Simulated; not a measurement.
System: MgO, space group P6_3/mmc (No. 194), 4 atoms in the cell, relaxed with r2SCAN; a = 3.484 Å, c = 4.185 Å (hexagonal axes). Starting point: r2SCAN, norm-conserving set, no spin polarisation, no spin-orbit coupling, 6×6×4 k mesh, 1290 eV cutoff, fixed occupations. Many-body step: G0W0 with empty bands 165, screening cutoff 140 eV and frequency treatment contour deformation.

In r2SCAN the smallest gap over these k points is 4.09 eV, with direct gaps of 4.09 eV at Γ, 8.22 eV at M and 8.46 eV at A.

> What does G0W0 give?

Over the k points that were corrected, the smallest gap goes from 4.09 eV in r2SCAN (direct at Γ) to 5.94 eV in G0W0 (direct at Γ), a change of +1.85 eV (+45 %). Counted from the valence top, the lowest empty level moves by +1.85 eV at Γ, +2.05 eV at M and +2.06 eV at A; over the 10 points that were corrected the shifts run from +1.85 to +2.08 eV: a spread of 0.23 eV on a mean of 2.01 eV, so one scissor shift describes this level only roughly. The top filled level also moves against the valence top, by −0.17 eV at A. The quasiparticle weight (renormalisation factor) lies between 0.79 and 0.86 for the top filled and first empty levels.

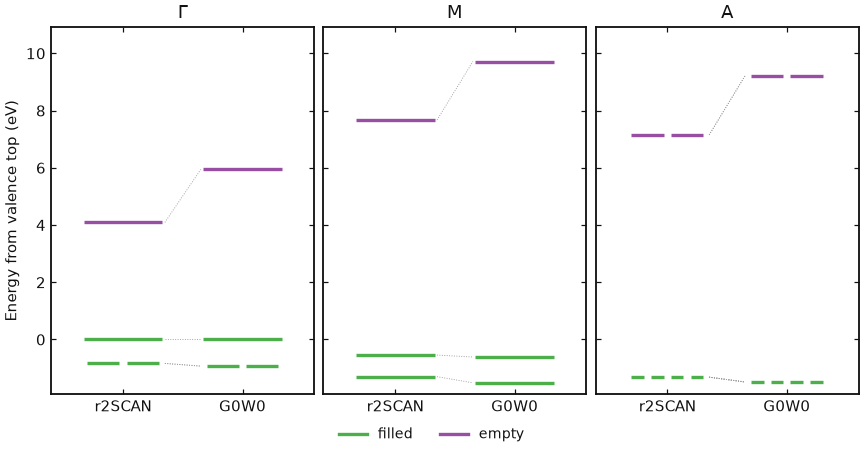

Levels at Γ, M and A in r2SCAN and in G0W0, each set counted from its own valence top. Degenerate partners of corrected states are drawn at the same energy.

| k point | r2SCAN direct gap (eV) | G0W0 direct gap (eV) |
| --- | --- | --- |
| Γ | 4.09 | 5.94 |
| M | 8.22 | 10.33 |
| A | 8.46 | 10.70 |

The potentials were made for another functional. The usual form of MgO is rocksalt. Bands, cutoffs and mesh are finite, so these values aren't at the basis limit.

Time and hardware: the run behind this (4 atoms in its input) took 4.1 min of wall time on 2 threads of Arm Neoverse V1, with a peak memory of 0.77 GiB. Command: `dft run input.yaml --threads 2 --pin off --max-ram 3686MiB --backend cpu --events-out ev --progress --plain --runs-dir out`. The host was shared, and the program was a development build.
